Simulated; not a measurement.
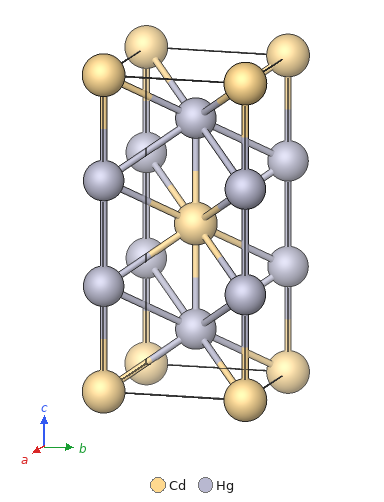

This ball-and-stick model is shown slightly off an axis. The conventional unit cell is outlined; an atom on or near a face, edge or corner is repeated at each equivalent position.

Unit-cell dimensions: a = 4.02 Å, b = 4.02 Å, c = 8.77 Å, α = 90.00°, β = 90.00°, γ = 90.00°.

Pairs joined by sticks: Cd–Hg up to 3.27 Å, Hg–Hg up to 3.22 Å (cut-off distances).

Formula?

CdHg2. The cell holds 2 Cd, 4 Hg, counting shared atoms by their share.

Identify the Bravais lattice.

Body-centred tetragonal.

Determine the space group.

I4/mmm (No. 139), with Cd on 2a and Hg on 4e.

Provenance: a structure listed in the Materials Project. It was relaxed with DFT PBE, scalar-relativistic, plane waves, PAW under a constraint or pressure on the cell, so some stress remains.

Time and hardware: the run behind this (3 atoms in its input) took 69 s of wall time on one thread (processor not recorded). The program was a development build.
